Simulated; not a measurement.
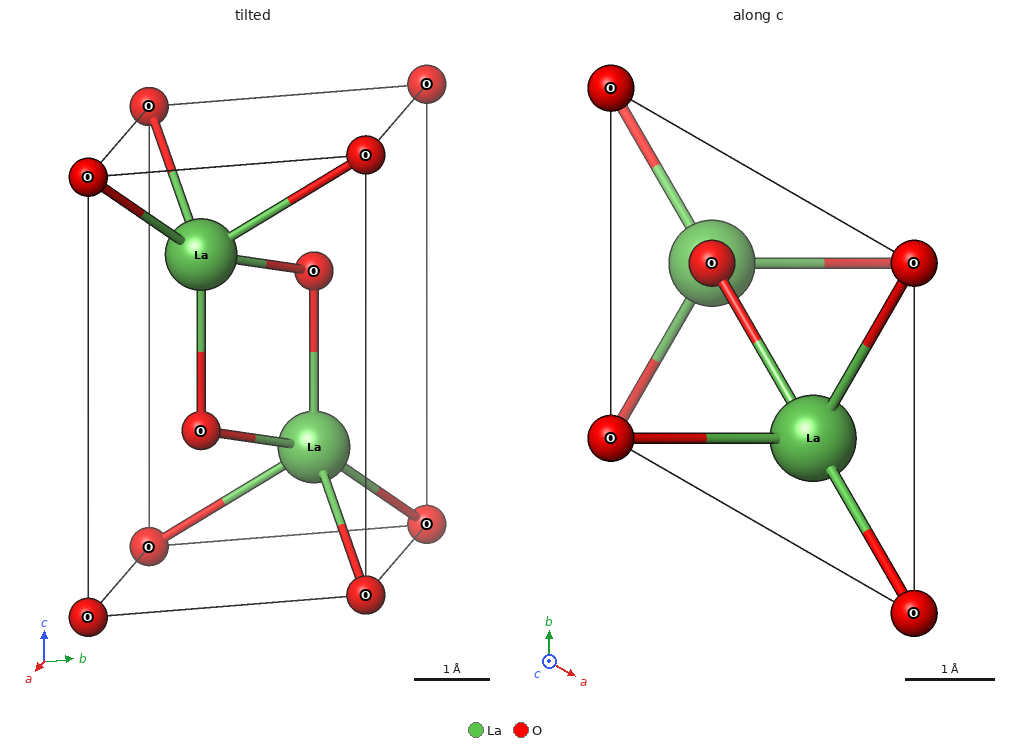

Shown here is a ball-and-stick view of the crystal, taken slightly off an axis and along the c axis. The wireframe shows the conventional unit cell.

La2O3, space group P-3m1 (No. 164), a = 3.935 Å, b = 3.935 Å, c = 6.126 Å, α = 90.00°, β = 90.00°, γ = 120.00°. Source of the structure: a structure listed in the Materials Project. Earlier steps of the study, as a rule a relaxation of our own, may have changed the cell and positions, so they can lie some per cent off the listed ones. It went into a calculation with the program.

This one geometry was computed with an electronic-structure code (DFT, plane waves, PAW) at five levels of theory: r2SCAN, HSE06, PBE with spin-orbit coupling, PBE and PBE0. It was relaxed beforehand with r2SCAN.

Which level gives the highest pressure at this volume, and what does that say about its equilibrium volume?

Answer. Highest: PBE with spin-orbit coupling (1.3 GPa) and PBE (1.3 GPa), which points to the largest equilibrium volume. Lowest, with the smallest volume: HSE06 (-1.2 GPa) and PBE0 (-1.1 GPa). Levels within 0.5 GPa of each other can't be told apart.

How does the band gap change with the level of theory?

Answer. PBE with spin-orbit coupling: a gap of 3.83 eV, indirect; PBE: a gap of 3.84 eV, indirect; r2SCAN: a gap of 4.23 eV, indirect; HSE06: a gap of 5.29 eV, indirect; PBE0: a gap of 6.03 eV, indirect.

Collect the results in a table.

Answer.
| level | cutoff (eV) | k-mesh of the run's cell | gap (eV) | pressure (GPa) |
| --- | --- | --- | --- | --- |
| r2SCAN | 500 | 12×12×4 | 4.23 | 0.0 |
| HSE06 | 420 | 6×6×2 | 5.29 | -1.2 |
| PBE with spin-orbit coupling | 420 | 12×12×4 | 3.83 | 1.3 |
| PBE | 420 | 12×12×4 | 3.84 | 1.3 |
| PBE0 | 420 | 6×6×2 | 6.03 | -1.1 |

Gaps are taken on the k-mesh or band path of each run.

Cost: 5 timed runs behind this (inputs of 5 atoms) needed 4.3 to 65 s of wall time each (median 26 s), on 4 threads of Arm Neoverse V1. For example: PBE band structure, 4.3 s; r2SCAN single point, 7.9 s; PBE0 single point, 64 s; HSE06 single point, 65 s. Launch command: `dft run input.yaml --threads 4 --pin off --max-ram 6451MiB --backend cpu --events-out ev --progress --plain --runs-dir out`. This isn't a like-for-like benchmark. The hosts were shared with other jobs. The program was a development build.
